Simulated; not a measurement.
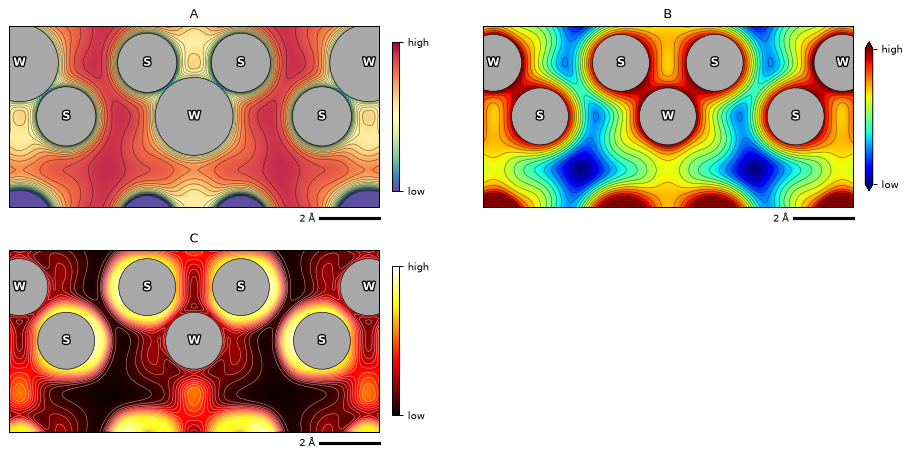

WS2: 3 fields on the (110) plane of the conventional cell, with unlabelled colour scales. Grey discs cover the atomic cores.

Space group P6₃/mmc; a cell that goes back to a database of computed crystals (as listed there, or changed since), not necessarily the ambient phase; computed pressure about 8 GPa in this cell.

Computed with DFT PBE, scalar-relativistic, plane waves, PAW.

Question: Which field does each panel show? The fields are: electron localisation function, electrostatic potential energy of an electron and valence pseudo-density.

Answer: Panel A: electrostatic potential energy of an electron (low next to the atoms, rising into the space between them). Panel B: valence pseudo-density. Panel C: electron localisation function.

The run behind this (6 atoms in its input) needed 48 s (wall time) on one thread of Arm Neoverse V2, with a peak memory of 0.45 GiB. The host was shared, and the program was a development build.
